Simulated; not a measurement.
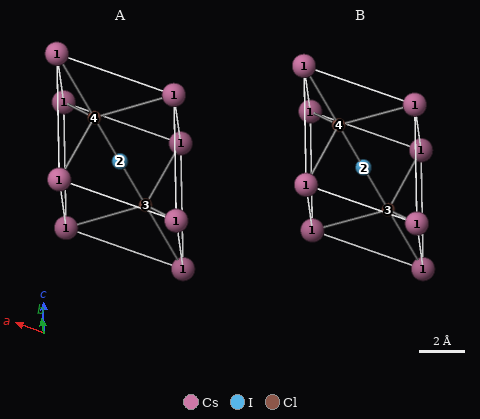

Two geometries of crystalline CsICl2 (set up in R-3m), drawn at one scale. One is the start of a relaxation, the other its converged end. A ball-and-stick model of the cell of the calculation, seen from a free direction.

Theory: DFT, PBE, PAW with the program's default frozen-core files, scalar-relativistic. Set-up: plane-wave cutoff 420 eV; k-point mesh 5 × 5 × 5; occupations fermi dirac; smearing width 0.02 eV; no spin polarisation; cell and atoms relaxed; force threshold 0.005 eV/Å; at most 80 steps.

### Which geometry has the lower energy?

Structure A is the relaxed one. Case: cell and atoms relaxed from 0.94 times the given volume. Over 4 accepted moves (5 points after the start) the energy falls by 41.4 meV per atom. Largest force component: 0.52 eV/Å at the start, 0.00015 eV/Å at the end. Pressure: 3.10 GPa at the start and 0.01 GPa at the end. The SCF was repeated once at an unchanged geometry on a basis and grid sized afresh for the cell, which shifted the energy by 0.3 meV per atom at most. The largest moves relative to the cell, 0.073 Å, are those of Cl3 and Cl4. Cl3 goes along [1 1 1]. I and Cs stay in place. Cell: a = b = c 5.357 → 5.666 Å (+5.8 %), α 70.7° → 70.4°, β 70.7° → 70.4°, γ 70.7° → 70.4°. Volume +17.9 %. Some distances before and after: Cs1–Cl3 3.485 → 3.766 Å, Cs1–Cl3 (another image) 3.613 → 3.801 Å, I2–Cl3 2.497 → 2.573 Å. The space group stays R-3m (No. 166).

The run behind this (4 atoms in its input) took 12 s of wall time on one thread (processor not recorded). The command was `dft run input.yaml --threads 1 --pin off --max-ram 3072MiB --backend cpu --events-out ev --progress --plain --runs-dir out`. The program was a development build.
